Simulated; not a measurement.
# TePd (P6_3/mmc): convergence with wavefunction cutoff

Aim: find how far wavefunction cutoff must go before the results for TePd settle, at PBE. This setting moves, with any that are tied to it; all else stays.

All numbers are computed with an electronic-structure code; they aren't measurements. Logs are shortened: lines on timing, memory, paths and dates and some standing lists are left out, and cuts for length are marked.

## (1) Starting point

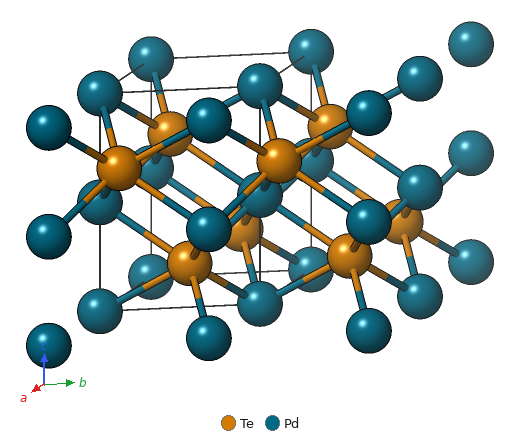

The structure, seen slightly off an axis (tellurium orange, palladium blue).

## (2) With wavefunction cutoff 400 eV

input.yaml

```yaml
crystal:
  lattice:
    - [4.1521, 0.0, 0.0]
    - [-2.07605, 3.5958240791, 0.0]
    - [0.0, 0.0, 5.6719]
  atoms:
    - { symbol: Te, position: [0.6666666667, 0.3333333333, 0.75] }
    - { symbol: Te, position: [0.3333333333, 0.6666666667, 0.25] }
    - { symbol: Pd, position: [0.0, 0.0, 0.5] }
    - { symbol: Pd, position: [0.0, 0.0, 0.0] }
hamiltonian:
  xc: pbe
  pseudopotentials: { kind: nc }
kpoints:
  mp_grid: { grid: [6, 6, 4] }
scf:
  occupations: { method: methfessel_paxton, width: 0.1 }
output:
  forces: true
  stress: true
  eigenvalues: true
basis:
  ecutwfc: "400 eV"
```

Potentials or basis: NC.

The run is started by

```bash
> dft run input.yaml --threads 2 --pin off --max-ram 5632MiB --backend cpu --events-out ev --progress --plain --runs-dir out
```

Wall time 3.2 s (2 threads of Arm Neoverse V2, shared host); peak memory 0.3 GiB.

What came out:

```
Free energy            : -12952.0607 eV
Pressure               : 16.9 GPa
Band gap on the k mesh : none (metal or under the smearing width)
```

## (3) With wavefunction cutoff 500 eV

input.yaml, as its differences from that of step 2:

```diff
@@ -22,2 +22,2 @@
 basis:
-  ecutwfc: "400 eV"
+  ecutwfc: "500 eV"
```

Potentials or basis: NC.

The run is started by

```bash
> dft run input.yaml --threads 2 --pin off --max-ram 5632MiB --backend cpu --events-out ev --progress --plain --runs-dir out
```

It took 4.6 s on 2 threads of Arm Neoverse V2, shared host; peak memory 0.32 GiB.

Results:

| Item | Value |
| --- | --- |
| Free energy | -13163.7729 eV |
| Pressure | -1.4 GPa |
| Band gap on the k mesh | none (metal or under the smearing width) |

## (4) With wavefunction cutoff 600 eV

input.yaml, as its differences from that of step 3:

```diff
@@ -22,2 +22,2 @@
 basis:
-  ecutwfc: "500 eV"
+  ecutwfc: "600 eV"
```

The run is started by

```bash
> dft run input.yaml --threads 2 --pin off --max-ram 5632MiB --backend cpu --events-out ev --progress --plain --runs-dir out
```

It took 5.2 s on 2 threads of Arm Neoverse V2, shared host; peak memory 0.36 GiB.

Results:

| Property | Result |
| --- | --- |
| Free energy | -13258.1744 eV |
| Pressure | 4.1 GPa |
| Band gap on the k mesh | none (metal or under the smearing width) |

## (5) With wavefunction cutoff 700 eV

input.yaml, as its differences from that of step 4:

```diff
@@ -22,2 +22,2 @@
 basis:
-  ecutwfc: "600 eV"
+  ecutwfc: "700 eV"
```

The run is started by

```bash
> dft run input.yaml --threads 2 --pin off --max-ram 5632MiB --backend cpu --events-out ev --progress --plain --runs-dir out
```

It took 5.7 s on 2 threads of Arm Neoverse V2, shared host; peak memory 0.38 GiB.

Results:

```
Free energy            : -13290.0861 eV
Pressure               : 3.9 GPa
Band gap on the k mesh : none (metal or under the smearing width)
```

## (6) With wavefunction cutoff 850 eV

input.yaml, as its differences from that of step 5:

```diff
@@ -22,2 +22,2 @@
 basis:
-  ecutwfc: "700 eV"
+  ecutwfc: "850 eV"
```

Potentials or basis: NC.

The run is started by

```bash
> dft run input.yaml --threads 2 --pin off --max-ram 5632MiB --backend cpu --events-out ev --progress --plain --runs-dir out
```

Wall time 6 s (2 threads of Arm Neoverse V2, shared host); peak memory 0.44 GiB.

The run converged. Its results:

| Item | Value |
| --- | --- |
| Free energy | -13299.1175 eV |
| Pressure | 4.4 GPa |
| Band gap on the k mesh | none (metal or under the smearing width) |

## (7) With wavefunction cutoff 1000 eV

input.yaml, as its differences from that of step 6:

```diff
@@ -22,2 +22,2 @@
 basis:
-  ecutwfc: "850 eV"
+  ecutwfc: "1000 eV"
```

The run is started by

```bash
> dft run input.yaml --threads 2 --pin off --max-ram 5632MiB --backend cpu --events-out ev --progress --plain --runs-dir out
```

Run time: 11 s. Hardware: 2 threads of Arm Neoverse V2, shared host; peak memory 0.52 GiB.

It converged, with:

- Free energy: -13299.7066 eV
- Pressure: 4.4 GPa
- Band gap on the k mesh: none (metal or under the smearing width)

## (8) With wavefunction cutoff 1200 eV

input.yaml, as its differences from that of step 7:

```diff
@@ -22,2 +22,2 @@
 basis:
-  ecutwfc: "1000 eV"
+  ecutwfc: "1200 eV"
```

The run is started by

```bash
> dft run input.yaml --threads 2 --pin off --max-ram 5632MiB --backend cpu --events-out ev --progress --plain --runs-dir out
```

Run time: 11 s. Hardware: 2 threads of Arm Neoverse V2, shared host; peak memory 0.59 GiB.

Results (log left out):

```yaml
Free_energy: -13299.7215 eV
Pressure: 4.4 GPa
Band_gap_on_the_k_mesh: none (metal or under the smearing width)
```

## (9) With wavefunction cutoff 1400 eV

input.yaml, as its differences from that of step 8:

```diff
@@ -22,2 +22,2 @@
 basis:
-  ecutwfc: "1200 eV"
+  ecutwfc: "1400 eV"
```

Potentials or basis: NC.

The run is started by

```bash
> dft run input.yaml --threads 2 --pin off --max-ram 5632MiB --backend cpu --events-out ev --progress --plain --runs-dir out
```

Run time: 14 s. Hardware: 2 threads of Arm Neoverse V2, shared host; peak memory 0.71 GiB.

It converged, with:

```yaml
Free_energy: -13299.7237 eV
Pressure: 4.4 GPa
Band_gap_on_the_k_mesh: none (metal or under the smearing width)
```

## (10) With wavefunction cutoff 1700 eV

input.yaml, as its differences from that of step 9:

```diff
@@ -22,2 +22,2 @@
 basis:
-  ecutwfc: "1400 eV"
+  ecutwfc: "1700 eV"
```

Potentials or basis: NC.

The run is started by

```bash
> dft run input.yaml --threads 2 --pin off --max-ram 5632MiB --backend cpu --events-out ev --progress --plain --runs-dir out
```

Output:

```text
Warning: RAYON_NUM_THREADS=2 ignored (pool sized by the plan → 2); use --threads N
Engine: dft, aarch64-unknown-linux-gnu
Pseudopotentials: kind: nc
Pseudopotential: Te, nc, valence charge 16, recommended cutoff 1120 eV (normal), Te.nc.paw
Pseudopotential: Pd, nc, valence charge 18, recommended cutoff 1115.666836 eV (normal), Pd.nc.paw
Functional definition: PBE
  parameter kappa = 0.804
  parameter beta = 0.06672455060314922
  exchange = pbe_x(kappa = kappa, mu = beta*pi^2/3)
  correlation = pbe_c(beta = beta)
Crystal: 4 atoms, lattice volume = 84.683 Å³
Basis set: ecut = 1700 eV, 13431 PW (Γ), exchange–correlation on 120×120×160 points (8 copies of the dense FFT grid, shifted against one another)
Bands: 41, of which v1, the nominal top of the filled ones, is band 34 counted from 1 (33 counted from 0)
Symmetry: 24 space group operations
Space group: P63/mmc (ITA 194), of the structure as read, at distance tolerance 4.4e-5 Å
k-points: 21 of 144
Non-local potential: Te, projectors of the file, l = 0: 3, l = 1: 3, l = 2: 2, l = 3: 2
Non-local potential: Pd, projectors of the file, l = 0: 2, l = 1: 2, l = 2: 2, l = 3: 1
Initial density: superposition of atomic densities (chi_scale 0.1, normalization cell, long waves kept (reshape's long-wave potential 0.00 eV rms))
Initial wavefunctions: pseudopotential atomic-orbital guess
[... 16 lines left out ...]
Free energy (F): -13299.724826 eV
Harris-Foulkes:  -13299.724826 eV  (|F-HF|=3.76e-9)
Internal energy: -13299.717470 eV  (E = F + TS)
E sigma→0 (E₀):  -13299.722987 eV
Entropy (-TS):   -0.007356 eV (-1.839 meV/atom)
Fermi energy:    14.981272 eV
--- Per-component energies (eV) ---
  E_band       = -814.755029
  E_kinetic    = 5980.103399
  E_local      = -9549.891136  (includes V_loc(G=0)·N_el)
  E_nonlocal   = -1834.689370
  E_hartree    = 3203.192983
  E_xc         = -2647.307139
  E_vxc        = -1816.666220  (∫ρ·V_xc dr)
  E_ewald      = -8451.126206
  E_smearing   = -0.007356  (= −TS)
  E_closure    = -0.000000  (closes the sum)
  Σ components = -13299.724826   (vs F -13299.724826, Δ=0.00e0)
--- Forces (eV/Å), atoms counted from 1 ---
  atom   1  Te    -0.00000000    -0.00000000     0.00000000
  atom   2  Te     0.00000000     0.00000000    -0.00000000
  atom   3  Pd     0.00000000    -0.00000000     0.00000000
  atom   4  Pd     0.00000000     0.00000000    -0.00000000
  max |Σ_I F_I| component: 1.85e-17 eV/Å
--- Stress (GPa, compression-positive) ---
        4.607069       0.000000      -0.000000
        0.000000       4.607069      -0.000000
       -0.000000      -0.000000       4.071889
  P = ⅓ Tr σ = 4.4287 GPa (44.287 kbar)
--- Band table (eV; the first three rows and the last of 21) ---
  k-point 0: bands = ["-69.6309", "-69.6185", "-35.4465", "-35.4010", "-35.4010", "-35.3854", "-35.3854", "-35.2849", "-22.5354", "-22.5354", "-22.5314", "-22.5311", "-22.5282", "-22.5282", "-22.5262", "-22.5262", "-22.5239", "-22.5239", "1.5620", "3.9409", "8.5164", "9.5884", "9.5884", "10.5270", "11.3447", "11.3447", "11.7993", "11.7993", "12.8383", "12.8383", "13.9568", "13.9568", "14.7339", "15.5272", "16.8185", "16.8185", "17.4193", "18.4149", "20.2784", "20.2784"]
  k-point 1: bands = ["-69.6291", "-69.6203", "-35.4230", "-35.3987", "-35.3987", "-35.3877", "-35.3877", "-35.3087", "-22.5340", "-22.5340", "-22.5313", "-22.5311", "-22.5287", "-22.5287", "-22.5262", "-22.5262", "-22.5247", "-22.5247", "1.8017", "3.3984", "9.3391", "9.8051", "9.8051", "10.7711", "11.2814", "11.2814", "11.5012", "11.5012", "12.4329", "12.4329", "14.0035", "14.2932", "14.7745", "14.7745", "16.6010", "16.6010", "18.1744", "19.4054", "20.4111", "20.4111"]
  k-point 2: bands = ["-69.6247", "-69.6247", "-35.3932", "-35.3932", "-35.3932", "-35.3932", "-35.3661", "-35.3661", "-22.5312", "-22.5312", "-22.5310", "-22.5310", "-22.5310", "-22.5310", "-22.5258", "-22.5258", "-22.5258", "-22.5258", "2.4771", "2.4771", "10.4207", "10.4207", "10.4207", "10.4207", "10.7316", "10.7316", "11.9143", "11.9143", "11.9143", "11.9143", "13.1913", "13.1913", "15.8906", "15.8906", "15.8906", "15.8906", "19.5494", "19.5494", "20.9551", "20.9551"]
  k-point 20: bands = ["-69.6247", "-69.6247", "-35.3947", "-35.3947", "-35.3943", "-35.3943", "-35.3659", "-35.3659", "-22.5338", "-22.5338", "-22.5303", "-22.5303", "-22.5261", "-22.5261", "-22.5257", "-22.5257", "-22.5256", "-22.5256", "3.3159", "3.3159", "9.2877", "9.2877", "9.9626", "9.9626", "10.6773", "10.6773", "11.9976", "11.9976", "12.0386", "12.0386", "12.7024", "12.7024", "13.0580", "13.0580", "17.1248", "17.1248", "20.3786", "20.3786", "20.6875", "20.6875"]
```

Wall time 19 s (2 threads of Arm Neoverse V2, shared host); peak memory 0.88 GiB.

What came out:

- Free energy: -13299.7248 eV
- Pressure: 4.4 GPa
- Band gap on the k mesh: none (metal or under the smearing width)

## (11) Result

```csv
wavefunction cutoff,"energy less the tightest run, at zero smearing (meV/atom)",pressure (GPa),SCF cycles,CPU time (s),peak memory (GiB)
400 eV,86915.96,16.89,9,6.2,0.3
500 eV,33988.14,-1.36,8,9,0.32
600 eV,10387.65,4.10,9,10,0.36
700 eV,2409.69,3.88,8,11,0.38
850 eV,151.84,4.38,8,12,0.44
1000 eV,4.56,4.43,9,21,0.52
1200 eV,0.82,4.43,9,22,0.59
1400 eV,0.29,4.43,9,28,0.71
1700 eV,0.00,4.43,9,38,0.88
```

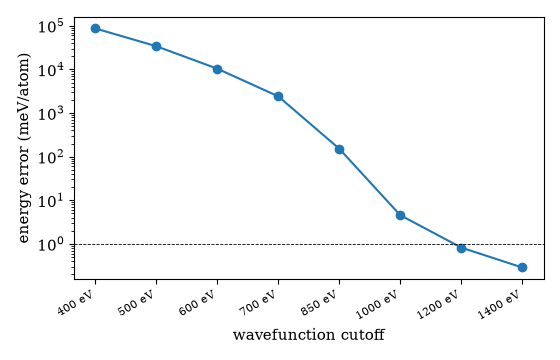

Size of the energy error against the tightest run, which is left out; errors under 0.01 meV/atom are drawn at 0.01, and the dashed line marks 1 meV/atom.

Against the tightest run, the energy stays within 1 meV/atom from 1200 eV on; the pressure stays within 0.1 GPa from 850 eV on. The tightest run that finished is the yardstick and may itself not be fully converged.
